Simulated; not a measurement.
**Run report: B24HN23, geometry relaxation (part 3 of 3)**

B24HN23 (defect cell, 48 atoms in the cell); DFT PBE, scalar-relativistic, plane waves, PAW, spin-polarised; cutoff 420 eV, 2×2×2 k-mesh, Gaussian smearing of 0.05 eV, collinear spins. The structure derives from a Materials Project entry.

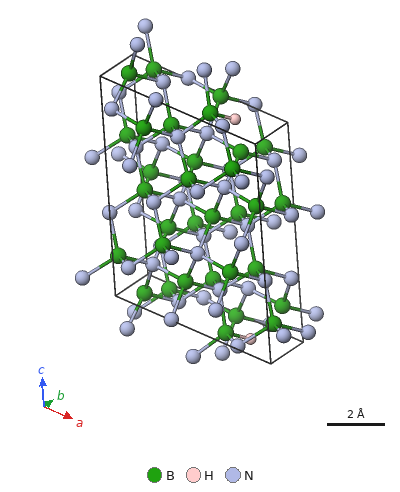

*The geometry at step 13 of the log (ball-and-stick view of the cell of the calculation, seen slightly off an axis; bonded neighbours outside the cell are drawn too).*

### Output, continued
```
--- Relaxed structure (13 steps of the walk, 13 accepted, 0 SCFs on fresh bases) ---
  F+E_penalty+E_count = -12638.23153043 eV   max|allowed force component| = 1.814e-2 eV/Å
  atoms:
    - { symbol: B, position: [0.644597011245851, 0.3123738490287086, 0.00023835736234187332] }
    - { symbol: B, position: [0.17165515285782335, 0.8385676208554684, 0.00024656946265294577] }
    - { symbol: B, position: [0.8335857461655393, 0.006918869294784195, 0.8353308409047844] }
    - { symbol: B, position: [0.338480263620279, 0.4996572045523422, 0.833175664418208] }
    - { symbol: B, position: [0.0033112007143129424, 0.6696381548769513, 0.6655368282464242] }
    - { symbol: B, position: [0.5014041464171275, 0.16996809125541468, 0.6695031518885785] }
    - { symbol: B, position: [0.16866019405895685, 0.33606643770945593, 0.49996847360823804] }
    - { symbol: B, position: [0.6689286442749426, 0.8363337000075016, 0.5004933986579878] }
    - { symbol: B, position: [0.3379999524196149, 0.004327943368872008, 0.3349194249881231] }
    - { symbol: B, position: [0.8321297066427347, 0.5007098052947389, 0.3309354115961832] }
    - { symbol: B, position: [0.5055478079820243, 0.6667291494685319, 0.16729923931209215] }
    - { symbol: B, position: [-0.0015283532765600506, 0.17183570342533175, 0.16510685494591637] }
    - { symbol: B, position: [0.5861319328311749, 0.9127320529132887, 0.00024109375345916784] }
    - { symbol: B, position: [0.09703117882115084, 0.4317949784308397, 0.0002307276626471455] }
    - { symbol: B, position: [0.7640470445870745, 0.5978629943337437, 0.8327577395116599] }
    - { symbol: B, position: [0.2464001088996996, 0.08426021406377743, 0.8321879509269136] }
    - { symbol: B, position: [0.919054917066323, 0.25477551888430117, 0.6681925497198111] }
    - { symbol: B, position: [0.4204256059997894, 0.7518786750979278, 0.6668949023535027] }
    - { symbol: B, position: [0.08520191100553917, 0.9194103881071483, 0.4988816012759353] }
    - { symbol: B, position: [0.5865664449950084, 0.42076771195445245, 0.501581748100075] }
    - { symbol: B, position: [0.2510754062458048, 0.5868282318087168, 0.3322764306735378] }
    - { symbol: B, position: [0.7537567217205585, 0.0852125977815216, 0.333571442438227] }
    - { symbol: B, position: [0.41443042256424434, 0.2523098545177592, 0.16826631845271853] }
    - { symbol: B, position: [0.9315630999756673, 0.76528760532187, 0.16767457363423363] }
    - { symbol: H, position: [0.7766182934793122, 0.4458917690795617, 0.00026053643733897625] }
    - { symbol: N, position: [0.3549267570295509, 0.02205439555578248, 0.0002304044104810693] }
    - { symbol: N, position: [0.01776278781687518, 0.19747932491358916, 0.8364047957921252] }
    - { symbol: N, position: [0.5289269883555591, 0.6852188644289953, 0.8355133971993189] }
    - { symbol: N, position: [0.1883967967842889, 0.8545371917626075, 0.6654176607348615] }
    - { symbol: N, position: [0.6931629177752398, 0.36018435607462307, 0.6727817558751513] }
    - { symbol: N, position: [0.3561837491254405, 0.5232332454273744, 0.4998071917186707] }
    - { symbol: N, position: [0.8566119340561136, 0.023668753320053554, 0.5006639855918776] }
    - { symbol: N, position: [0.5232050113060467, 0.18936141344228616, 0.335048495009064] }
    - { symbol: N, position: [0.020637840374957583, 0.687659547656778, 0.327713617714402] }
    - { symbol: N, position: [0.6936397814042001, 0.8499587317967536, 0.1649680840641466] }
    - { symbol: N, position: [0.1815968344773365, 0.36133123995628336, 0.1640627886727701] }
    - { symbol: N, position: [0.7673348889990785, 0.09646614032826001, 0.000225308473198238] }
    - { symbol: N, position: [0.27911149092243004, 0.6095151814051938, 0.00022961407612658025] }
    - { symbol: N, position: [0.9427883117006597, 0.7786683147691019, 0.832036283072755] }
    - { symbol: N, position: [0.4283910766749829, 0.2650962290474506, 0.8308458782833568] }
    - { symbol: N, position: [0.10677058802030037, 0.440626414795619, 0.6669602669925745] }
    - { symbol: N, position: [0.6057767420499182, 0.9403112593298406, 0.6672838890872829] }
    - { symbol: N, position: [0.2732401866856067, 0.10693459416526649, 0.500420972533715] }
    - { symbol: N, position: [0.7730618693649178, 0.606757740963735, 0.5000393136300824] }
    - { symbol: N, position: [0.44004322313517297, 0.773901148773527, 0.33349825245291337] }
    - { symbol: N, position: [0.9387087859904137, 0.27326873467773916, 0.3331777711456317] }
    - { symbol: N, position: [0.5977592654276204, 0.4344845639271424, 0.16961494475638417] }
    - { symbol: N, position: [0.1109968436092954, 0.9468942963489874, 0.16842058578151964] }
--- Löwdin populations: 48 sites ---
  site symbol       q [e]    m [muB]
     0      B      2.9579     0.0000
     1      B      2.6667     0.0000
     2      B      2.6727     0.0000
     3      B      2.6730    -0.0000
     4      B      2.6834     0.0000
     5      B      2.6716     0.0000
     6      B      2.6811     0.0000
     7      B      2.6811     0.0000
     8      B      2.6834    -0.0000
     9      B      2.6716     0.0000
    10      B      2.6730    -0.0000
    11      B      2.6727    -0.0000
    12      B      2.6832     0.0000
    13      B      2.7668    -0.0000
    14      B      2.7642     0.0000
    15      B      2.6773    -0.0000
    16      B      2.6795     0.0000
    17      B      2.6727     0.0000
    18      B      2.6742    -0.0000
    19      B      2.6742     0.0000
    20      B      2.6795    -0.0000
    21      B      2.6727    -0.0000
    22      B      2.6773    -0.0000
    23      B      2.7644    -0.0000
    24      H      0.9580    -0.0000
    25      N      5.3035    -0.0000
    26      N      5.2799     0.0000
    27      N      5.2802    -0.0000
    28      N      5.2882     0.0000
    29      N      5.2807    -0.0000
    30      N      5.2905     0.0000
    31      N      5.2905    -0.0000
    32      N      5.2882     0.0000
    33      N      5.2807     0.0000
    34      N      5.2802     0.0000
    35      N      5.2799     0.0000
    36      N      5.2769     0.0000
    37      N      5.2806     0.0000
    38      N      5.2822    -0.0000
    39      N      5.2762    -0.0000
    40      N      5.2911     0.0000
    41      N      5.2888    -0.0000
    42      N      5.2901     0.0000
    43      N      5.2901    -0.0000
    44      N      5.2911    -0.0000
    45      N      5.2889     0.0000
    46      N      5.2762     0.0000
    47      N      5.2821     0.0000
  spilling = 0.003782 (of n_electrons = 188.000000)
settings of this run that can trade accuracy for cost: output.eigenvalues: false. Do not mix this run's numbers with those of runs without the same settings; the input reference describes each key
```

### Trajectory as extended XYZ (Å, eV, eV/Å), 2 of the 13 frames kept, from step=1 to step=13
```
48
Lattice="-3.8309 2.2118 -4.2269 3.8309 -2.2118 -4.2269 -3.8309 -6.6353 4.2269" Properties=species:S:1:pos:R:3:forces:R:3 step=1 energy=-12635.63597
B    -1.2785    0.7294   -4.2275    1.5274  -0.1525   2.0919
B     2.5231   -1.4600   -4.2036    1.4225  -0.6485  -0.7179
B    -6.3849   -3.6863   -0.0012    0.1657  -0.2032   0.1935
B    -2.5539   -5.8981   -0.0012   -0.0380   0.3433  -0.2321
B     0.0000   -5.8981   -0.0012    0.1054  -0.4285   0.3302
B    -3.8613   -3.6779    0.0000    0.8755  -0.0625  -0.3544
B    -1.2770   -3.6863   -0.0012   -0.2550  -0.0400  -0.0483
B    -1.2770   -3.6863   -4.2280    0.1462   0.0885  -0.0072
B    -2.5539   -1.4745   -0.0012    0.2130   0.1877  -0.1070
B    -2.5419   -1.4904   -4.2478    0.1461   0.1725   0.3087
B     0.0207   -1.4398   -4.1997   -0.1636  -1.1892  -0.9457
B     0.0276   -1.5515   -0.0579   -0.7536   2.3761   0.7425
B     1.2835   -0.7255   -6.3731   -0.1695  -0.8011   0.5979
B     1.2835   -0.7156   -2.0953   -0.9524   1.0628  -2.7442
B    -3.8725   -5.1600   -2.0431    1.4131   1.7793  -1.9793
B    -3.8309   -5.1608    2.1123   -0.0164  -0.0218   0.0582
B    -5.1243   -2.9286   -2.1504    0.7871  -0.4354   0.9061
B    -1.2770   -5.1608   -2.1146   -0.1000   0.2119  -0.2072
B     1.2770   -5.1608   -2.1146    0.0241  -0.3842  -0.4254
B    -2.5539   -2.9490   -2.1146    0.0228   0.0063  -0.1312
B     0.0123   -2.9810   -2.1055   -0.3932   0.7545  -1.1898
B    -3.8309   -0.7373   -2.1146    0.1812  -0.1243   0.1138
B    -1.2770   -0.7373   -2.1146   -0.2890   0.2925  -0.2519
B    -1.2900   -0.8002   -6.3454    0.2971  -1.2197  -1.6189
H    -1.2816    0.7176   -5.8172   -0.0898  -0.1742   0.0653
N    -1.2770    0.7373   -1.5839    0.1550   0.2724  -0.2595
N    -2.5093   -5.8827    2.6659   -1.2097  -0.6565  -0.6744
N    -2.5627   -5.9023   -1.5960   -0.7556  -0.1890   0.6939
N     0.0000   -5.8981   -1.5839   -0.1969  -0.1168   0.1564
N    -3.8382   -3.6935   -1.6152   -0.1710   0.4388   1.1321
N    -1.2770   -3.6863   -1.5839    0.0708  -0.2158   0.1179
N    -5.1079   -1.4745   -1.5839   -0.0482   0.1462  -0.2189
N    -2.5539   -1.4745   -1.5839   -0.0078  -0.3151  -0.2775
N     1.2806   -3.6987   -1.6305   -0.2185  -0.1676   1.6619
N     0.0236   -1.5028   -5.8149   -0.5527   1.3207   0.1153
N    -0.0077   -1.4760   -1.6374    1.7369  -0.8175   1.6351
N    -2.5423    1.4588   -3.7246   -0.1018  -0.1671  -0.7099
N     1.2826   -0.7128   -3.7074   -0.1452  -0.0872   0.9589
N    -3.8098   -5.1898   -3.6846   -1.3574   0.7612   0.3842
N    -3.8344   -5.1467    0.5118    0.1619  -0.4221   0.6284
N    -1.2770   -5.1608    0.5295   -0.0982   0.0940  -0.4767
N    -1.2770   -5.1608   -3.6973   -0.1246   0.1431   0.2030
N    -2.5539   -2.9490    0.5295   -0.1556  -0.1285  -0.1646
N    -2.5539   -2.9490   -3.6973    0.0764   0.0127  -0.2684
N     0.0000   -2.9490   -3.6973    0.1776  -0.0053   0.0670
N    -3.8309   -0.7373   -3.6973    0.4079  -0.8256  -0.5543
N    -1.2468   -0.7411   -3.7112   -1.0928   0.2102   0.1067
N     2.5798   -2.9464   -3.7479   -0.6575  -0.6754   1.2959
48
Lattice="-3.8309 2.2118 -4.2269 3.8309 -2.2118 -4.2269 -3.8309 -6.6353 4.2269" Properties=species:S:1:pos:R:3:forces:R:3 step=13 energy=-12638.23153
B    -1.2736    0.7332   -4.0440   -0.0005   0.0022   0.0177
B     2.5539   -1.4767   -4.2690    0.0093  -0.0010   0.0019
B    -6.3670   -3.7143   -0.0219   -0.0050  -0.0065   0.0028
B    -2.5744   -5.8849   -0.0210   -0.0012   0.0012  -0.0019
B     0.0030   -5.8898   -0.0313   -0.0014  -0.0008   0.0027
B    -3.8345   -3.7093   -0.0079    0.0019  -0.0006   0.0018
B    -1.2740   -3.6877   -0.0201    0.0007   0.0002   0.0012
B    -1.2760   -3.6912   -4.2470    0.0003  -0.0002   0.0018
B    -2.5613   -1.4843   -0.0313    0.0005  -0.0005   0.0008
B    -2.5374   -1.4628   -4.2349   -0.0028  -0.0056   0.0058
B    -0.0234   -1.4666   -4.2479    0.0003   0.0025  -0.0003
B     0.0316   -1.4790   -0.0220   -0.0009   0.0039   0.0047
B     1.2503   -0.7240   -6.3345   -0.0068   0.0048   0.0063
B     1.2816   -0.7420   -2.2343    0.0066  -0.0057   0.0008
B    -3.8269   -5.1581   -2.2367    0.0015  -0.0068  -0.0024
B    -3.8092   -5.1632    2.1199    0.0010  -0.0020   0.0072
B    -5.1046   -2.9644   -2.1373    0.0022  -0.0003   0.0020
B    -1.2850   -5.1582   -2.1363   -0.0037  -0.0009   0.0020
B     1.2846   -5.1553   -2.1376    0.0023   0.0014  -0.0022
B    -2.5567   -2.9615   -2.1377    0.0001  -0.0038  -0.0001
B     0.0133   -2.9474   -2.1372   -0.0035  -0.0004  -0.0001
B    -3.8390   -0.7347   -2.1362    0.0003   0.0036  -0.0003
B    -1.2657   -0.7579   -2.1070    0.0001  -0.0018   0.0076
B    -1.2793   -0.7448   -6.4636    0.0123  -0.0032  -0.0013
H    -1.2680    0.7298   -5.1663   -0.0010   0.0014  -0.0074
N    -1.2761    0.7347   -1.5925   -0.0021   0.0008   0.0058
N    -2.5157   -5.9473    2.6256   -0.0112   0.0122  -0.0033
N    -2.6020   -5.8896   -1.6004    0.0181  -0.0017  -0.0060
N     0.0028   -5.8886   -1.5957    0.0007   0.0020  -0.0033
N    -3.8530   -3.7277   -1.6086    0.0070   0.0118  -0.0026
N    -1.2748   -3.6859   -1.6046    0.0014   0.0015  -0.0005
N    -5.1089   -1.4798   -1.6046   -0.0007  -0.0013   0.0009
N    -2.5625   -1.4848   -1.5957   -0.0027  -0.0013  -0.0033
N     1.2999   -3.6498   -1.6087   -0.0016  -0.0058  -0.0017
N    -0.0331   -1.4404   -5.8273    0.0053  -0.0096  -0.0084
N     0.0600   -1.4861   -1.6014   -0.0155   0.0048  -0.0001
N    -2.5709    1.4823   -3.6502    0.0010  -0.0013  -0.0047
N     1.2649   -0.7323   -3.7551   -0.0049   0.0017  -0.0063
N    -3.8162   -5.1578   -3.7595   -0.0032  -0.0009  -0.0084
N    -3.8085   -5.1518    0.5806    0.0063   0.0050  -0.0012
N    -1.2761   -5.1639    0.5054   -0.0043  -0.0004  -0.0013
N    -1.2747   -5.1676   -3.7146    0.0031   0.0034   0.0028
N    -2.5542   -2.9526    0.5083   -0.0008  -0.0005  -0.0026
N    -2.5527   -2.9501   -3.7187    0.0008   0.0019  -0.0009
N     0.0014   -2.9513   -3.7215   -0.0018   0.0019   0.0001
N    -3.8256   -0.7389   -3.7146   -0.0022  -0.0009   0.0007
N    -1.2753   -0.7643   -3.6462   -0.0025  -0.0077  -0.0036
N     2.5570   -2.9663   -3.7597   -0.0030   0.0030  -0.0031
```

### Results in brief

- outcome: converged
- electrons treated: 188
- free energy: −12638.2315 eV
- Fermi energy: 14.059 eV
- net moment of the cell: 0.00 μB
- integrated absolute moment: 0.00 μB
- final volume: 286.52 Å³
- largest force (length of the vector) at the end: 0.019 eV/Å
- hardware: 4 threads of Arm Neoverse V1, 24 GiB of memory available, shared host
- wall time: 2.6 min (CPU time 10 min)
- peak memory: 1.5 GiB

### Remarks

The program warns: starting moments were lost or changed. The k-point mesh may be coarse for a cell of this size, so the results may not be converged.
